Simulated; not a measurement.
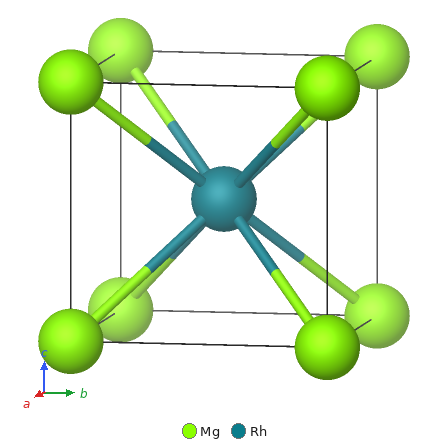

System: MgRh, space group Pm-3m (No. 221). The picture shows the conventional cell.

Input of the run:
```
crystal:
  lattice:
    - [3.0854965229, 0.0, 0.0]
    - [0.0, 3.0854965229, 0.0]
    - [0.0, 0.0, 3.0854965229]
  atoms:
    - { symbol: Mg, position: [0.0, 0.0, 0.0] }
    - { symbol: Rh, position: [0.5, 0.5, 0.5] }
basis:
  ecutwfc: 420
kpoints:
  mp_grid: { grid: [16, 16, 16] }
hamiltonian:
  xc: pbesol
scf:
  occupations: { method: fermi_dirac, width: 0.15 }
output:
  eigenvalues: true
phonons:
  method: dfpt
  qmesh: [4, 4, 4]
  temperatures: { t_max: 1000, t_step: 100 }
  qpath:
    path:
      - [[0.0, 0.0, 0.0], [0.0, 0.5, 0.0], [0.5, 0.5, 0.0], [0.0, 0.0, 0.0], [0.5, 0.5, 0.5], [0.0, 0.5, 0.0]]
      - [[0.5, 0.5, 0.5], [0.5, 0.5, 0.0]]
    npoints: 8
  electrical_resistivity: { temperatures: [100, 200, 300, 500] }
  superconductivity: {}
```

Calculation: phonon-limited resistivity of a metal from the Boltzmann equation with electron-phonon coupling by linear response, and its product with the mean free path (xx yy zz), no spin-orbit coupling; plane waves with PAW datasets, Γ-centred k mesh. Level: PBEsol.

- wave cutoff: 420 eV
- k mesh: 16×16×16
- occupations: Fermi–Dirac
- smearing width: 0.15 eV
- pressure: 0 GPa
- phonon method: linear response
- q mesh: 4×4×4
- fine mesh: 20×20×20

The resistivity yy equals the resistivity xx; the resistivity zz equals the resistivity xx.

Predict the resistivity xx against temperature. The temperature takes the values 100, 200, 300, 500 K.

The resistivity xx rises from 1.25 microohm cm at temperature 100 K to 8.73 microohm cm at 500 K. The electron-phonon coupling λ is 0.179. The transport coupling lambda is 0.196.

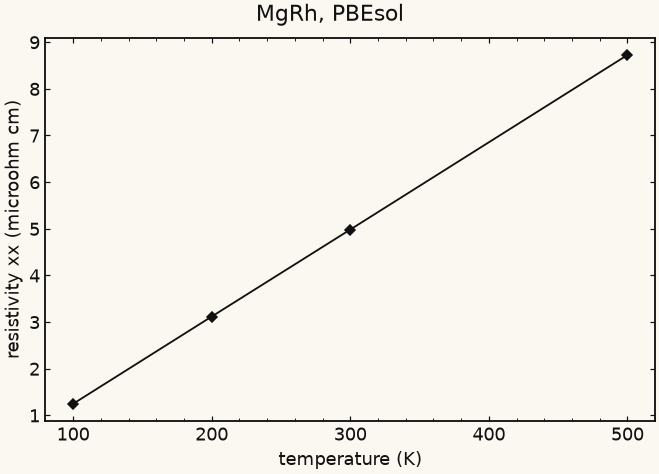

Keep in mind: fine mesh not converged; levels loosely converged; metal sensitive to the k mesh.

Time and hardware: the PBEsol phonon run behind this took 14 min of wall time on 2 threads (processor not recorded). The program was a development build.
